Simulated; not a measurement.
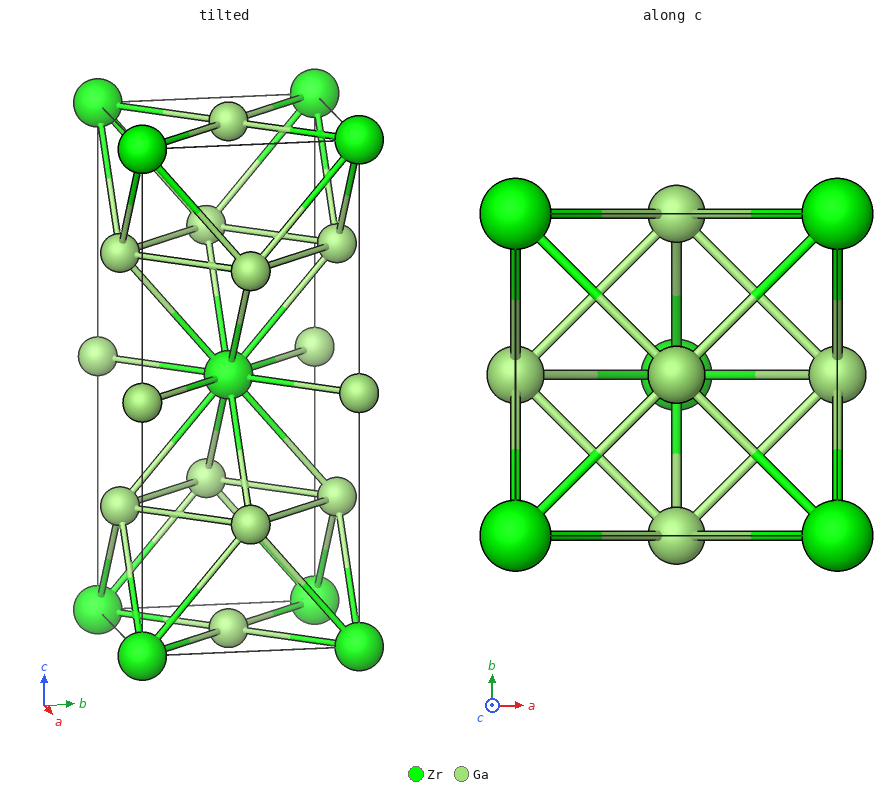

The image is a ball-and-stick drawing of a crystal, viewed slightly off an axis and along the c axis. Atoms at the boundary of the conventional unit cell (the box) are drawn once for each face, edge or corner they touch. Cell: a = 3.92 Å, b = 3.92 Å, c = 9.18 Å, α = 90.00°, β = 90.00°, γ = 90.00°.

Starting structure: a structure as deposited in the Crystallography Open Database. Earlier steps of the study may have refined or changed the cell and positions. It was the input of a calculation with the program.

### What can be read from this drawing?

Chemical formula ZrGa3. Space group: I4/mmm (No. 139). Lattice: body-centred tetragonal. Atoms per cell: 8 (2 Zr, 6 Ga). Neighbours within bonding distance: Zr 12 and Ga 4 to 8 (mean 6.7).

The calculation used DFT PBE, scalar-relativistic, plane waves, PAW, with wavefunction cutoff 420 eV, k-points about 0.16 Å⁻¹ apart, Gaussian smearing of 0.1 eV, no spin polarisation.

### What does the calculation say: metal or gapped?

A metal: bands cross the Fermi level.

### What are the atomic charges by Bader's partition?

Zr +1.15 e; Ga -0.46 to -0.34 e.

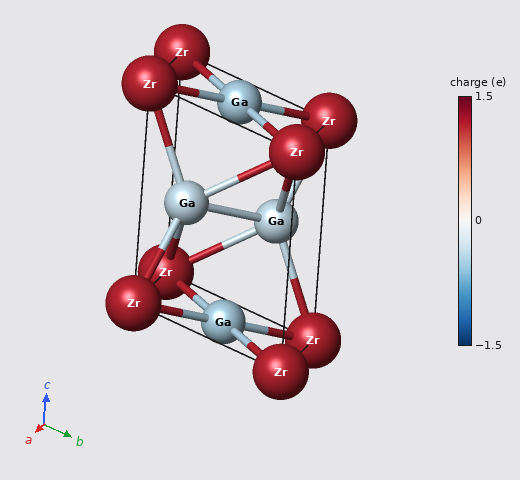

The atoms coloured by those charges. The run's cell of 4 atoms is drawn in a reduced setting, so axes and origin can differ from the first picture.

### Is this an equilibrium geometry for the method given?

Yes. All forces vanish to within 0.01 eV/Å. The pressure is 0.0 GPa, close to zero.

The PBE single point behind this (4 atoms in its input) needed 1.8 min of wall time on one thread of Arm Neoverse V2, with a peak memory of 1.2 GiB. The command was `dft run input.yaml --threads 1 --pin off --max-ram 2560MiB --backend cpu --events-out ev --progress --plain --runs-dir out`. The host was shared, and the program was a development build.
